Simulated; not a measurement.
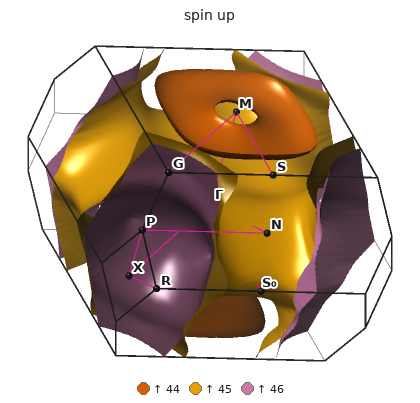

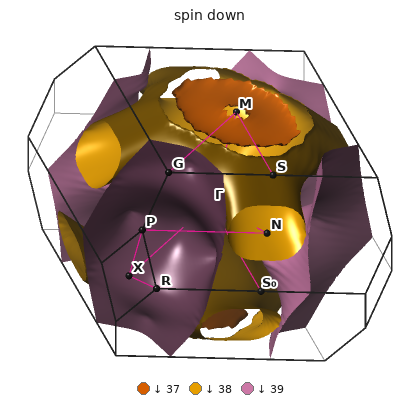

Spin-resolved Fermi surfaces of EuNi2As2 (space group I4/mmm, No. 139); the net moment is 6.8 μB per cell, and spin up is the majority channel.

All numbers here come from DFT PBE, scalar-relativistic, plane waves, PAW; levels and slopes on a dense k mesh at the converged density. Collinear spin polarisation. Mesh 24×24×24, interpolated with the band slopes. Cell and positions as given, without relaxation (largest force 0.3 eV/Å). The cell comes from a database of computed structures, not from a measurement.

Q: How do the two spin channels differ at the Fermi level?

A: Spin up has three and spin down three bands crossing, with 2.0 and 1.2 states/eV per cell, so (N↑ − N↓)/(N↑ + N↓) = 0.25.

The f electrons are treated as band states by a semilocal functional, which places them too near the Fermi level in most such compounds. The run ends with a net moment of 6.8 μB a cell, the order reached from its starting moments, not necessarily the lowest. Spin-orbit coupling is left out; with Eu it can split, shift or remove sheets. Necks and pockets thinner than about two mesh steps aren't resolved, so separate pockets may in truth be joined.

Cost: the run behind this (5 atoms in its input) took 12 min on 2 threads of Arm Neoverse N1, with a peak memory of 3.3 GiB. Command: `dft run input.yaml --threads 2 --pin off --max-ram 5120MiB --backend cpu --events-out ev --progress --plain --runs-dir out`. The host was shared, so the time is rough. The program was a development build.
